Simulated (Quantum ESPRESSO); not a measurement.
Electronic-structure run of TiO2 (part 3 of 3)

TiO2 (P4₂/mnm, 6 atoms in the cell); Kohn-Sham DFT of a periodic cell, PBE, PseudoDojo 0.4.1 SR PBE standard, no spin polarisation (Quantum ESPRESSO 7.5); cutoff 1142.88 eV, 6×6×9 k-mesh, fermi-dirac of 0.05 eV. The structure derives from a Materials Project entry.

Geometry of the input (Å; fractional positions):
```
4.5998  0.0000  0.0000
0.0000  4.5998  0.0000
0.0000  0.0000  2.9592
Ti 0.0000  0.0000  0.5000
Ti 0.5000  0.5000  0.0000
O  0.3043  0.3043  0.5000
O  0.1957  0.8043  0.0000
O  0.8043  0.1957  0.0000
O  0.6957  0.6957  0.5000
```

### File pp_elf.out
```
This program is part of the open-source Quantum ESPRESSO suite
     for quantum simulation of materials; please cite
         "P. Giannozzi et al., J. Phys.:Condens. Matter 21 395502 (2009);
         "P. Giannozzi et al., J. Phys.:Condens. Matter 29 465901 (2017);
         "P. Giannozzi et al., J. Chem. Phys. 152 154105 (2020);
          URL
     in publications or presentations arising from this work. More details at

     ./tmp/pwscf.save/

     IMPORTANT: XC functional enforced from input :
     Exchange-correlation= PBE
                           (   1   4   3   4   0   0   0)
     Any further DFT definition will be discarded
     Please, verify this is what you really want

     G-vector sticks info
     --------------------
     sticks:   dense  smooth     PW     G-vecs:    dense   smooth      PW
     Sum        2025    2025    593                43961    43961    6889

     Using Slab Decomposition

     Calling punch_plot, plot_num =   8
     Message from routine do_elf_kin:
     elf/kin + US not fully implemented
     Writing data to file  elf.dat
     Reading data from file  elf.dat

     Writing data to be plotted to file elf.cube
     Plot Type: 3D                     Output format: Gaussian cube

=------------------------------------------------------------------------------=
   JOB DONE.
=------------------------------------------------------------------------------=
```

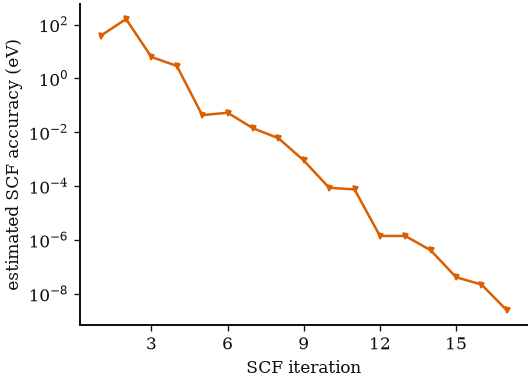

Figure 1. Convergence of the self-consistent field: estimated SCF accuracy against the iteration. The field takes 17 iterations in all.

Timing: the PBE band structure behind this (6 atoms in its input) took 7.1 min on one thread of Arm Neoverse V1. The host was shared, so the time is rough.
